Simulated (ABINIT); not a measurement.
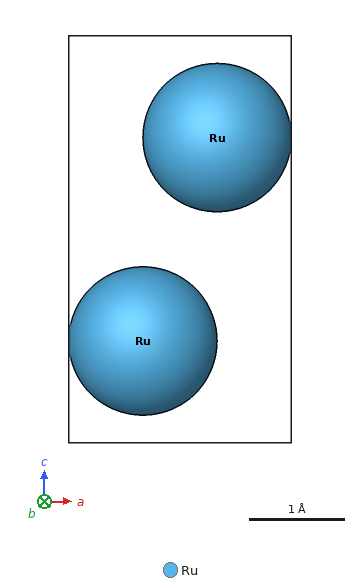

*The structure (spheres-only view of the cell of the calculation, along the b axis).*

# Ru: single-point calculation

System: Ru (P6₃/mmc, 2 atoms in the cell).
Method: Kohn-Sham DFT of a periodic cell, PBEsol, PseudoDojo NC SR PBEsol v0.4.1 standard, no spin polarisation (ABINIT 10.8.3).

The structure derives from an entry of the Crystallography Open Database.

The program's output
```
.Version 10.8.3 of ABINIT
 Symmetries : space group P6_3/m m c (#194); Bravais hP (primitive hexag.)
================================================================================
 Values of the parameters that define the memory need of the present run
     intxc =       0    ionmov =       0      iscf =       7    lmnmax =       6
     lnmax =       6     mgfft =      48  mpssoang =       3    mqgrid =    3001
     natom =       2  nloc_mem =       1    nspden =       1   nspinor =       1
    nsppol =       1      nsym =      24    n1xccc =    2501    ntypat =       1
    occopt =       3   xclevel =       2
       mpw =        2406          nfft =       43200          nkpt =          64
================================================================================
================================================================================

--------------------------------------------------------------------------------
------------- Echo of variables that govern the present computation ------------
--------------------------------------------------------------------------------
 -outvars: echo values of preprocessed input variables --------
            acell      5.1132209515E+00  5.1132209515E+00  8.0916182985E+00 Bohr
              amu      1.01070000E+02
             ecut      4.20000000E+01 Hartree
           enunit           2
                       outvar_i_n : Printing only first  50 k-points.
              ixc     -116133
                       outvar_i_n : Printing only first  50 k-points.
         kptrlatt       11    0    0      0   11    0      0    0    6
          kptrlen      4.85497098E+01
            natom           2
            nband          20
            ngfft          30      30      48
             nkpt          64
            nstep         100
             nsym          24
           ntypat           1
                       prtocc : prtvol=0, do not print more k-points.
           occopt           3
           prtden           0
        prtebands           0
           prteig           0
            prtwf           0
            rprim      1.0000000000E+00  0.0000000000E+00  0.0000000000E+00
                      -5.0000000000E-01  8.6602540380E-01  0.0000000000E+00
                       0.0000000000E+00  0.0000000000E+00  1.0000000000E+00
          spgroup         194
           tolvrs      1.00000000E-10
           tsmear      1.83746611E-03 Hartree
            typat      1  1
                       outvars : Printing only first  50 k-points.
           xangst      1.3529000000E+00  7.8109717920E-01  3.2114250000E+00
                       2.0313302815E-18  1.5621943584E+00  1.0704750000E+00
            xcart      2.5566104757E+00  1.4760597464E+00  6.0687137239E+00
                       3.8386579032E-18  2.9521194928E+00  2.0229045746E+00
             xred      6.6666666667E-01  3.3333333333E-01  7.5000000000E-01
                       3.3333333333E-01  6.6666666667E-01  2.5000000000E-01
            znucl       44.00000

================================================================================

 chkinp: Checking input parameters for consistency.

================================================================================
== DATASET  1 ==================================================================

--- !DatasetInfo
iteration_state: {dtset: 1, }
dimensions: {natom: 2, nkpt: 64, mband: 20, nsppol: 1, nspinor: 1, nspden: 1, mpw: 2406, }
cutoff_energies: {ecut:  42.0, pawecutdg:  -1.0, }
electrons: {nelect:   3.20000000E+01, charge:   0.00000000E+00, occopt:   3.00000000E+00, tsmear:   1.83746611E-03, }
meta: {optdriver: 0, ionmov: 0, optcell: 0, iscf: 7, paral_kgb: 0, }
...

 Real(R)+Recip(G) space primitive vectors, cartesian coordinates (Bohr,Bohr^-1):
 R(1)=  5.1132210  0.0000000  0.0000000  G(1)=  0.1955714  0.1129132  0.0000000
 R(2)= -2.5566105  4.4281792  0.0000000  G(2)=  0.0000000  0.2258265  0.0000000
 R(3)=  0.0000000  0.0000000  8.0916183  G(3)=  0.0000000  0.0000000  0.1235847
 Unit cell volume ucvol=  1.8321252E+02 bohr^3
 Angles (23,13,12)=  9.00000000E+01  9.00000000E+01  1.20000000E+02 degrees

 getcut: wavevector=  0.0000  0.0000  0.0000  ngfft=  30  30  48
         ecut(hartree)=     42.000   => boxcut(ratio)=   2.01260

--- Pseudopotential description ------------------------------------------------
- pspini: atom type   1  psp file is ./Ru.upf
12 -116133 2 -1 1584                          pspcod,pspxc,lmax,lloc,mmax
     nproj     2     2     2

   1.29560880E+03                                ecore*ucvol(ha*bohr**3)
--------------------------------------------------------------------------------

================================================================================

--- !BeginCycle
iteration_state: {dtset: 1, }
solver: {iscf: 7, nstep: 100, nline: 4, wfoptalg: 0, }
tolerances: {tolvrs: 1.00E-10, }
...

     iter   Etot(hartree)      deltaE(h)  residm     vres2
 ETOT  1  -201.85349938198    -2.019E+02 4.460E-01 2.338E+02
 ETOT  2  -201.99981207847    -1.463E-01 3.474E-02 1.548E+02
 ETOT  3  -202.04799028198    -4.818E-02 4.996E-03 1.495E-02
 ETOT  4  -202.04801454766    -2.427E-05 2.770E-03 2.244E-04
 ETOT  5  -202.04801462417    -7.650E-08 1.697E-03 3.360E-05
 ETOT  6  -202.04801463490    -1.073E-08 9.746E-04 1.283E-06
 ETOT  7  -202.04801463532    -4.224E-10 6.084E-04 1.165E-09
 ETOT  8  -202.04801463532     5.400E-13 3.069E-04 2.986E-12

 At SCF step    8       vres2   =  2.99E-12 < tolvrs=  1.00E-10 =>converged.

 Cartesian components of stress tensor (hartree/bohr^3)
  sigma(1 1)=  1.88862244E-04  sigma(3 2)=  0.00000000E+00
  sigma(2 2)=  1.88862243E-04  sigma(3 1)=  0.00000000E+00
  sigma(3 3)=  2.05192948E-04  sigma(2 1)=  0.00000000E+00

--- !ResultsGS
iteration_state: {dtset: 1, }
comment   : Summary of ground state results
lattice_vectors:
- [  5.1132210,   0.0000000,   0.0000000, ]
- [ -2.5566105,   4.4281792,   0.0000000, ]
- [  0.0000000,   0.0000000,   8.0916183, ]
lattice_lengths: [   5.11322,    5.11322,    8.09162, ]
lattice_angles: [ 90.000,  90.000, 120.000, ] # degrees, (23, 13, 12)
lattice_volume:   1.8321252E+02
convergence: {deltae:  5.400E-13, res2:  2.986E-12, residm:  3.069E-04, diffor: null, }
etotal    :  -2.02048015E+02
entropy   :   0.00000000E+00
fermie    :   6.42255975E-01
cartesian_stress_tensor: # hartree/bohr^3
- [  1.88862244E-04,   0.00000000E+00,   0.00000000E+00, ]
- [  0.00000000E+00,   1.88862243E-04,   0.00000000E+00, ]
- [  0.00000000E+00,   0.00000000E+00,   2.05192948E-04, ]
pressure_GPa:  -5.7167E+00
xred      :
- [  6.6667E-01,   3.3333E-01,   7.5000E-01, Ru]
- [  3.3333E-01,   6.6667E-01,   2.5000E-01, Ru]
cartesian_forces: # hartree/bohr
- [ -2.10641805E-28,  -2.43228205E-28,   6.49940779E-32, ]
- [  2.10641805E-28,   2.43228205E-28,  -6.49940779E-32, ]
force_length_stats: {min:   3.21760678E-28, max:   3.21760678E-28, mean:   3.21760678E-28, }
...

 Integrated electronic density in atomic spheres:
 ------------------------------------------------
 Atom  Sphere_radius  Integrated_density
    1        2.00000         12.86465489
    2        2.00000         12.86465489
================================================================================

 ----iterations are completed or convergence reached----

 Mean square residual over all n,k,spin=   54.881E-08; max=  30.688E-05
 reduced coordinates (array xred) for    2 atoms
       0.666666666667      0.333333333333      0.750000000000
       0.333333333333      0.666666666667      0.250000000000
 rms dE/dt=  6.9524E-28; max dE/dt=  1.0771E-27; dE/dt below (all hartree)
    1       0.000000000000      0.000000000000      0.000000000000
    2      -0.000000000000     -0.000000000000      0.000000000000

 cartesian coordinates (angstrom) at end:
    1      1.35290000000000     0.78109717920068     3.21142500000000
    2      0.00000000000000     1.56219435840136     1.07047500000000

 cartesian forces (hartree/bohr) at end:
    1     -0.00000000000000    -0.00000000000000     0.00000000000000
    2      0.00000000000000     0.00000000000000    -0.00000000000000
 frms,max,avg= 1.8576861E-28 2.4322821E-28   0.000E+00  0.000E+00  0.000E+00 h/b

 cartesian forces (eV/Angstrom) at end:
    1     -0.00000000000000    -0.00000000000000     0.00000000000000
    2      0.00000000000000     0.00000000000000    -0.00000000000000
 frms,max,avg= 9.5526062E-27 1.2507297E-26   0.000E+00  0.000E+00  0.000E+00 e/A
 length scales=  5.113220951481  5.113220951481  8.091618298525 bohr
              =  2.705800000000  2.705800000000  4.281900000000 angstroms
 Fermi (or HOMO) energy (hartree) =   0.64226   Average Vxc (hartree)=  -0.54151
 Eigenvalues (hartree) for nkpt=  64  k points:
 kpt#   1, nband= 20, wtk=  0.00138, kpt=  0.0000  0.0000  0.0000 (reduced coord)
  -2.04070   -2.03313   -0.95715   -0.92253   -0.92253   -0.91623   -0.91623   -0.91474
   0.34828    0.41524    0.54893    0.54893    0.55532    0.57417    0.57417    0.59368
   0.59368    0.68884    0.68884    0.68980
      occupation numbers for kpt#   1
   2.00000    2.00000    2.00000    2.00000    2.00000    2.00000    2.00000    2.00000
   2.00000    2.00000    2.00000    2.00000    2.00000    2.00000    2.00000    2.00000
   2.00000    0.00000    0.00000    0.00000
 prteigrs : prtvol=0 or 1, do not print more k-points.

 Fermi (or HOMO) energy (eV) =  17.47668   Average Vxc (eV)= -14.73533
 Eigenvalues (   eV  ) for nkpt=  64  k points:
 kpt#   1, nband= 20, wtk=  0.00138, kpt=  0.0000  0.0000  0.0000 (reduced coord)
 -55.53018  -55.32433  -26.04544  -25.10326  -25.10326  -24.93183  -24.93183  -24.89122
   9.47713   11.29920   14.93713   14.93713   15.11109   15.62393   15.62393   16.15476
  16.15476   18.74428   18.74428   18.77034
 prteigrs : prtvol=0 or 1, do not print more k-points.

--- !EnergyTerms
iteration_state     : {dtset: 1, }
comment             : Components of total free energy in Hartree
kinetic             :  6.50748391614419E+01
hartree             :  2.82767324319582E+01
xc                  : -3.39402252181913E+01
Ewald energy        : -1.63992206330996E+02
psp_core            :  7.07161730551631E+00
local_psp           : -1.19846182261605E+02
non_local_psp       :  1.53080270683934E+01
internal            : -2.02047397843483E+02
'-kT*entropy'       : -6.16791836738584E-04
total_energy        : -2.02048014635319E+02
total_energy_eV     : -5.49800656647530E+03
band_energy         : -1.09151794187238E+01
...

 Cartesian components of stress tensor (hartree/bohr^3)
  sigma(1 1)=  1.88862244E-04  sigma(3 2)=  0.00000000E+00
  sigma(2 2)=  1.88862243E-04  sigma(3 1)=  0.00000000E+00
  sigma(3 3)=  2.05192948E-04  sigma(2 1)=  0.00000000E+00

-Cartesian components of stress tensor (GPa)         [Pressure= -5.7167E+00 GPa]
- sigma(1 1)=  5.55651906E+00  sigma(3 2)=  0.00000000E+00
- sigma(2 2)=  5.55651902E+00  sigma(3 1)=  0.00000000E+00
- sigma(3 3)=  6.03698496E+00  sigma(2 1)=  0.00000000E+00

== END DATASET(S) ==============================================================
================================================================================

 -outvars: echo values of variables after computation  --------
            acell      5.1132209515E+00  5.1132209515E+00  8.0916182985E+00 Bohr
           etotal     -2.0204801464E+02
            fcart     -2.1064180474E-28 -2.4322820534E-28  6.4994077914E-32
                       2.1064180474E-28  2.4322820534E-28 -6.4994077914E-32
            rprim      1.0000000000E+00  0.0000000000E+00  0.0000000000E+00
                      -5.0000000000E-01  8.6602540380E-01  0.0000000000E+00
                       0.0000000000E+00  0.0000000000E+00  1.0000000000E+00
           strten      1.8886224406E-04  1.8886224266E-04  2.0519294828E-04
                       0.0000000000E+00  0.0000000000E+00  0.0000000000E+00
           xangst      1.3529000000E+00  7.8109717920E-01  3.2114250000E+00
                       2.0313302815E-18  1.5621943584E+00  1.0704750000E+00
             xred      6.6666666667E-01  3.3333333333E-01  7.5000000000E-01
                       3.3333333333E-01  6.6666666667E-01  2.5000000000E-01
 Calculation completed.
```

The run was set up as follows.

Input
```
# Pseudopotentials
pp_dirpath "./"
pseudos "Ru.upf"

# Structure
acell 2.7058 2.7058 4.2819 Angstrom
rprim
     1.0000000000     0.0000000000     0.0000000000
    -0.5000000000     0.8660254038     0.0000000000
     0.0000000000     0.0000000000     1.0000000000
ntypat 1
znucl 44
natom 2
typat 1 1
xred
     0.6666666667     0.3333333333     0.7500000000
     0.3333333333     0.6666666667     0.2500000000

# Plane-wave basis
ecut 42.0

# k points
kptopt 1
ngkpt 11 11 6
nshiftk 1
shiftk 0.0 0.0 0.0

# Exchange and correlation
ixc -116133

# Bands and occupations
nband 20
occopt 3
tsmear 0.05 eV

# SCF cycle
nstep 100
tolvrs 1.0e-10

# Output
iomode 3
prtwf 0
prtden 0
prteig 0
prtebands 0
enunit 2
```

Run as:
```bash
abinit run.abi > log 2>&1
```

Results in brief

- outcome: converged
- space group (tolerance 0.01 Å): P6₃/mmc (194)
- electrons treated: 32
- free energy: −5498.0066 eV
- Fermi energy: 17.477 eV
- gap on the k-point mesh: none (metallic)
- pressure: −5.72 GPa
- largest force (length of the vector): under 0.001 eV/Å
- hardware: 1 thread of Arm Neoverse V2, 24 GiB of memory available, shared host
- wall time: 55 s
- peak memory: 0.11 GiB

Notes

The cell is under a tension of 5.7 GPa at this level, so it is not at its volume of zero pressure.
